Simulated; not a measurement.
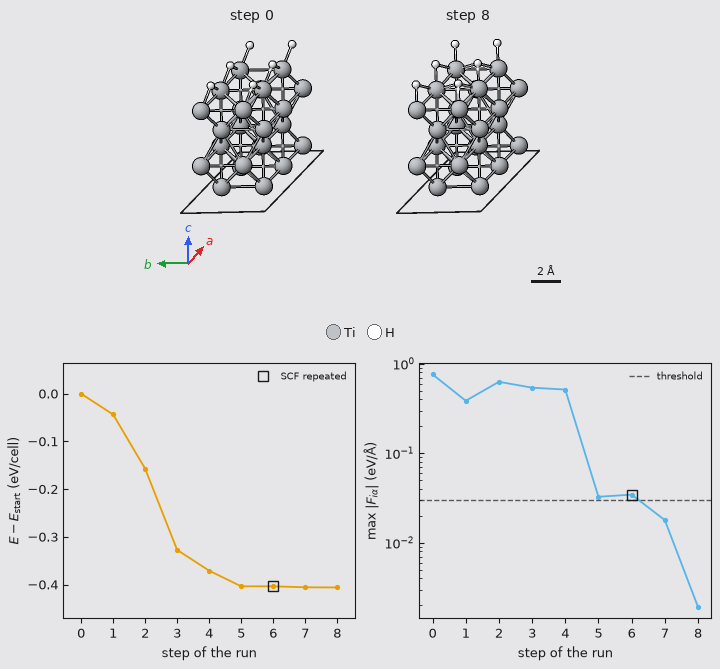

First and last geometry of a constrained relaxation of a slab of composition Ti4H (cut from the P6_3/mmc phase), with the history of the run. A ball-and-stick model of the 3 × 2 repeat of the cell, outlined in the plane, without the vacuum, seen from a free direction.

Case: H put at a bridge Ti-Ti site. The slab is the (0 0 1) face of Ti with H on it. 2 atoms are held fixed.

Method: DFT r2SCAN, scalar-relativistic, plane waves, PAW. Settings: plane-wave cutoff 500 eV; k-point mesh 12 × 12 × 1; occupations gaussian; smearing width 0.1 eV; no spin polarisation; dipole correction; atoms relaxed in a fixed cell; force threshold 0.03 eV/Å; at most 70 steps.

> Read the history and describe the run.

It converged. The atom that moves furthest is the H atom (0.86 Å at 80° to the normal (−c side)). Largest moves by element: H 0.86 Å, Ti 0.07 Å. The lattice vectors keep their values. Near-neighbour distances that change, for instance: H–Ti 2.829 → 1.975 Å, H–Ti 1.922 → 1.975 Å, Ti–Ti 2.741 → 2.788 Å, Ti–Ti 2.949 → 2.960 Å. Among the angles between lasting bonds that change: Ti–H–Ti 99.6° → 96.0°. Over 7 accepted moves (8 points after the start) the energy falls by 0.406 eV per cell of the calculation. Largest force component left free by the constraints: 0.76 eV/Å at the start, 0.0019 eV/Å at the end. 1 step only repeated the SCF at the same geometry.

```
step  E − E(0), meV/atom  largest force component, eV/Å                         note
   0                0.00                         0.7613                             
   1               -8.70                         0.3856                             
   2              -31.39                         0.6283                             
   3              -65.47                         0.5403                             
   4              -74.17                         0.5146                             
   5              -80.72                         0.0327                             
   6              -80.72                         0.0345  same geometry, SCF repeated
   7              -81.12                         0.0179                             
   8              -81.20                         0.0019
```

Limits of the set-up: the periodic images lie only 2.9 Å apart, so the values are limited by the cell's size.

Cost: a run of the r2SCAN relaxation behind this (5 atoms in its input) took 8.2 min of wall time on one thread of Intel Xeon Platinum 8259CL (Skylake/Cascade Lake), with a peak memory of 1.1 GiB. Command: `dft run input.yaml --threads 1 --pin off --max-ram 2560MiB --backend cpu --events-out ev --progress --plain --runs-dir out`. The host was shared with other jobs. The program was a development build.
